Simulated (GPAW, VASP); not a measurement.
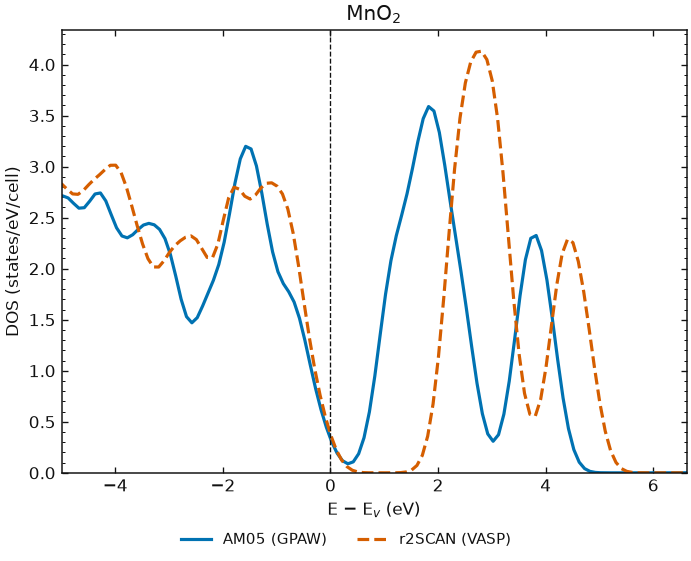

Total densities of states of CdI2-type MnO$_{2}$, space group P-3m1, 3 atoms in the cell (a = 2.857 Å, c = 4.601 Å (hexagonal axes)), by two methods on the same cell. The DOS curves are built from the levels of the k mesh with Gaussians 0.55 eV wide, which also blur the band edges; ripples of that width can come from the mesh. Each is counted from its own valence-band top.

### What changes from one method to the other?

AM05 (GPAW) gives a gap of 0.63 eV and r2SCAN (VASP) gives a gap of 1.89 eV.

Settings. AM05 (GPAW): PAW data sets generated in the run's folder for this functional, collinear spin, ferromagnetic start, no spin-orbit coupling, 9×9×5 k mesh, 650 eV cutoff, Fermi-Dirac smearing of 0.05 eV (GPAW 26.7.0). r2SCAN (VASP): VASP PAW PBE potentials, release 64 (Mn_pv, O), collinear spin, ferromagnetic start, no spin-orbit coupling, 9×9×5 k mesh, 900 eV cutoff, Gaussian smearing of 0.02 eV (VASP 6.6.1).

Gaps are the smallest over all k points computed. The two runs differ in program as well. The run ends ferromagnetic, with 3.00 μB a cell. An odd mesh through Γ misses points on the zone boundary, where band edges often lie. A cell with one magnetic atom can't hold antiferromagnetic order, which such compounds often take. LDA, GGA and most meta-GGA functionals understate gaps. Most measured crystals of this composition in the Crystallography Open Database have another space group (No. 136). r2SCAN (VASP): the PAW data sets were made with another functional.

Wall times: AM05 single point in GPAW, 74 s on one thread of Intel Xeon at 2.7 GHz. The times give a sense of scale, and aren't a controlled comparison. The hosts were shared with other jobs.
